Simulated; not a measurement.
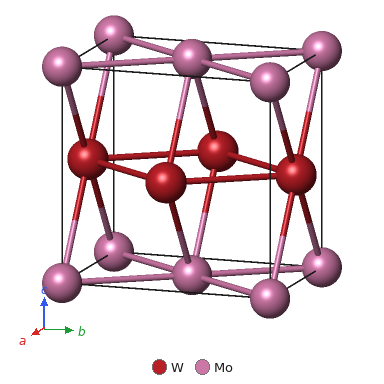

System: MoW, space group Cmmm (No. 65). The picture shows the conventional cell.

Starting cell:
```cif
data_structure
_symmetry_space_group_name_H-M 'P 1'
_symmetry_Int_Tables_number 1
_cell_length_a 2.7361
_cell_length_b 2.7361
_cell_length_c 4.4866
_cell_angle_alpha 90.000
_cell_angle_beta 90.000
_cell_angle_gamma 109.492
_cell_volume 31.66
loop_
_atom_site_label
_atom_site_type_symbol
_atom_site_fract_x
_atom_site_fract_y
_atom_site_fract_z
_atom_site_occupancy
W1 W 0.50000 0.50000 0.50000 1
Mo1 Mo 0.00000 0.00000 0.00000 1
```

Computed with an electronic-structure code: plane-wave DFT, no spin polarisation; energies at scaled volumes of the given cell, shape and fractions fixed, counted from the fit's minimum, third-order Birch-Murnaghan fit. Level: LDA.

k mesh 10×10×6; occupations Fermi–Dirac; smearing width 0.05 eV; potentials built-in PAW; wave cutoff 420 eV; density cutoff 1680 eV.

Describe the result: the energy against volume. The volume takes the values 14.88, 15.20, 15.51, 15.83, 16.15, 16.46, 16.78 Å³/atom.

A third-order Birch–Murnaghan fit gives V0 = 15.25 Å³/atom, B0 = 312 GPa and B′ = 4.2. The energy is 9 meV/atom at volume 14.88 Å³/atom and 128 meV/atom at 16.78 Å³/atom; the lowest computed point is at volume 15.20 Å³/atom (0 meV/atom), and no other minimum shows.

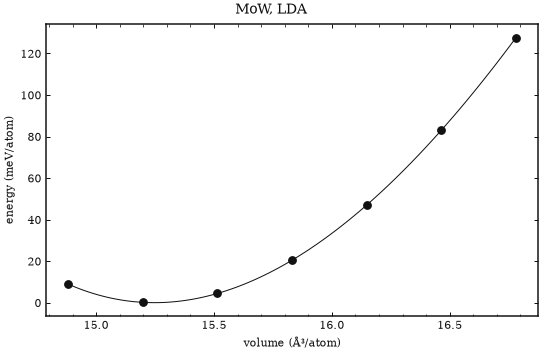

Keep in mind: the atomic fractions, and in a volume scan the shape, are frozen while scaling, which makes layered, chain and framework solids too stiff.

Timing: a run of the LDA equation of state behind this (2 atoms in its input) took 28 s on one thread of Intel Xeon at 2.3 GHz. The host was shared with other jobs. The program was a development build.
